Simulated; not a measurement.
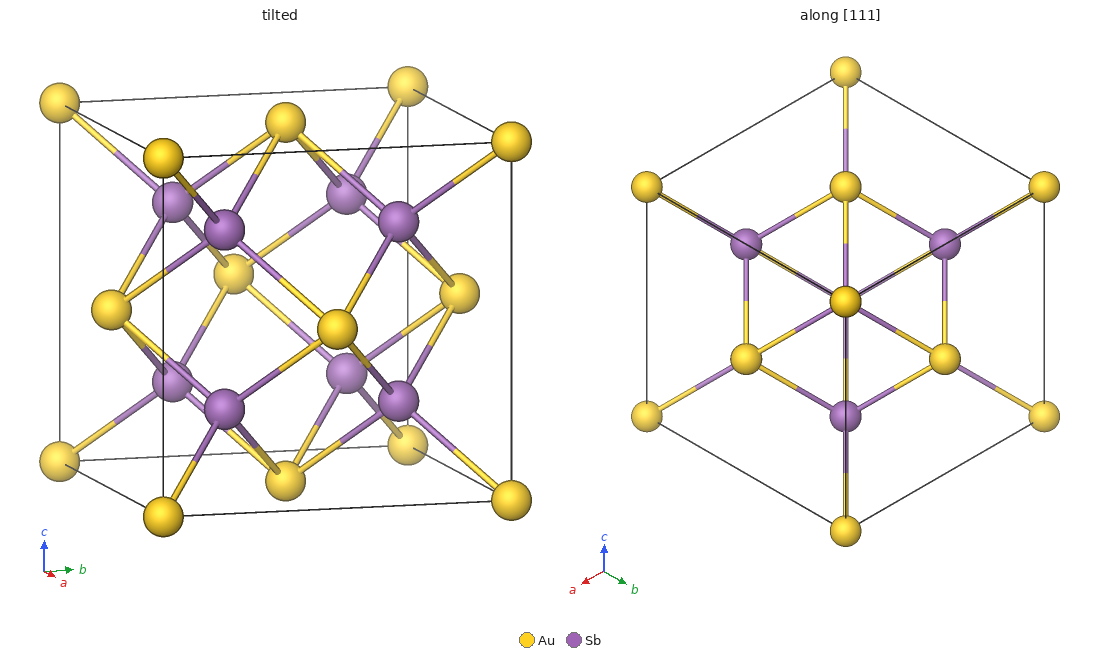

We look at a ball-and-stick model of the crystal slightly off an axis and along [111]. Atoms at the boundary of the conventional unit cell (the box) are drawn once for each face, edge or corner they touch.

Caption:

It has the composition Sb₂Au. The lattice is face-centred cubic and the space group Fm-3m (No. 225). This arrangement goes by the name antifluorite. Content of the cell: 8 Sb, 4 Au (Z = 4). Au bonds to eight Sb in a cubic arrangement. Sb sits among four Au in a tetrahedral arrangement. The bonds build a three-dimensional framework.

Where the cell comes from: a structure as deposited in the Crystallography Open Database, scaled to 101.8 % of the listed volume. No relaxation was applied. A calculation with the program used it as input.

At this level of theory the cell isn't at rest (compressed, at 7 GPa), so its distances can differ from those at equilibrium, the more so the softer the solid.

Cost: the run behind this (3 atoms in its input) needed 44 s (wall time) on 2 threads (processor not recorded). The program was a development build.
